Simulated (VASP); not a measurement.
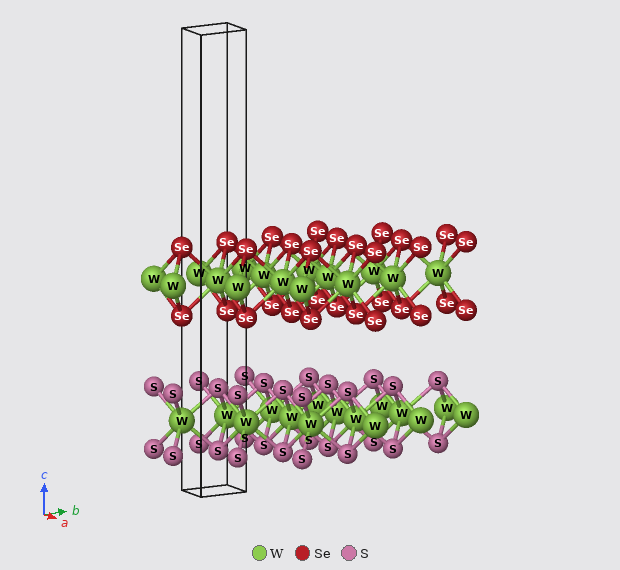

System WSeS (space group P3m1, No. 156); source of the atomic positions: a cell listed in the Materials Project, as set up for an electronic-structure calculation.

Bonds are taken as S–W below 2.7 Å and Se–W below 2.8 Å; no other contact counts. The graph is simplified in the usual way: terminal and isolated atoms are pruned, two-connected atoms become edges.

Question: What kind of net remains, and which atoms are its nodes?

Answer: A binodal (3,6)-connected, two-periodic (layers) net: Se and S are 3-connected nodes; W is a 6-connected node, in the ratio 2:1.

Question: Does the net have a name?

Answer: It is the net of the trigonal-prismatic layers of 2H-MoS2.

Question: How do the layers lie?

Answer: The layers lie parallel to (001).

Question: Give the first five terms of the coordination sequence (nodes one, two, three … edges away).

Answer: Se and S: 3, 13, 9, 24, 15; W: 6, 6, 18, 12, 30.

Question: Give the point symbol of each node (shortest cycle at each angle).

Answer: Se and S: 4³; W: 4³·6¹².

The simplified net, drawn on the atoms' positions. Nodes are coloured by element. One layer is drawn. Short stubs are edges that leave the cut-out.

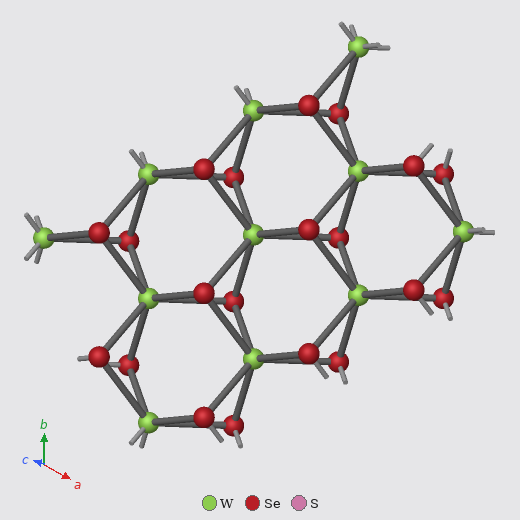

The PBE single point behind this (6 atoms in its input) took 8.5 min of wall time on one MPI rank of AMD EPYC 7571. Launch command: `mpirun -np 1 vasp_std > vasp.out`. The host was shared with other jobs.
